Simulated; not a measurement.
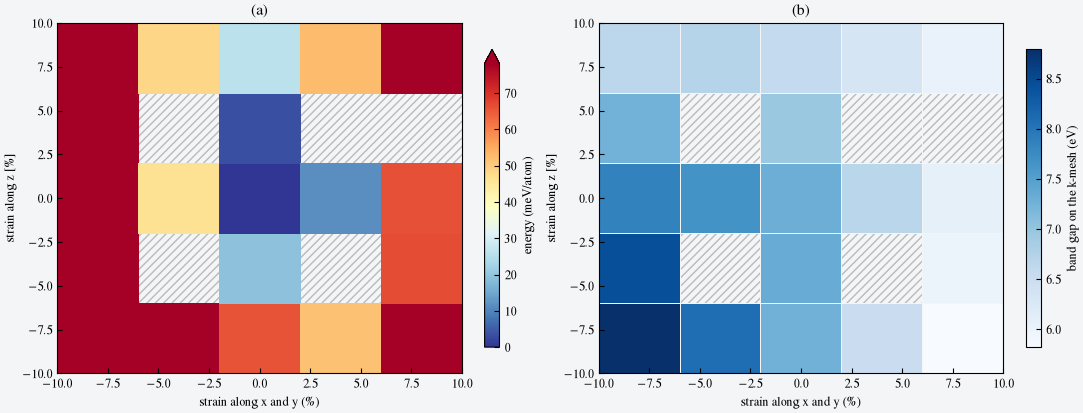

CaF2 (Fm-3m, No. 225; 3 atoms in the cell). The cell is strained homogeneously, by one strain along x and y and another along z, with fractional coordinates fixed (x, y and z along the cube axes). Coordinates scanned: (1) strain along x and y; (2) strain along z. The grid has 5 × 5 points. At 5 points there is no value. Points are written as (first, second). Energies are in meV/atom, from the lowest grid point. The reference cell is the one listed in the database, not relaxed at this level. All numbers below come from DFT PBE, scalar-relativistic, plane waves, PAW. Settings: cutoff 420 eV, k-mesh 8×8×8, gaussian smearing 0.05 eV, no spin polarisation.

Panel (a) is the energy; panel (b) is the computed band gap on the k-mesh, in eV.

Drawn: one coloured cell a grid point, one colour for all values above the top of the scale, hatched blanks where no value was computed.

### How does the band gap on the k-mesh vary over the map, and what is it at the lowest grid point?

It runs from 5.82 eV at (8 %, −8 %) to 8.79 eV at (−8 %, −8 %). At the lowest grid point, (0 %, 0 %), it is 7.30 eV.
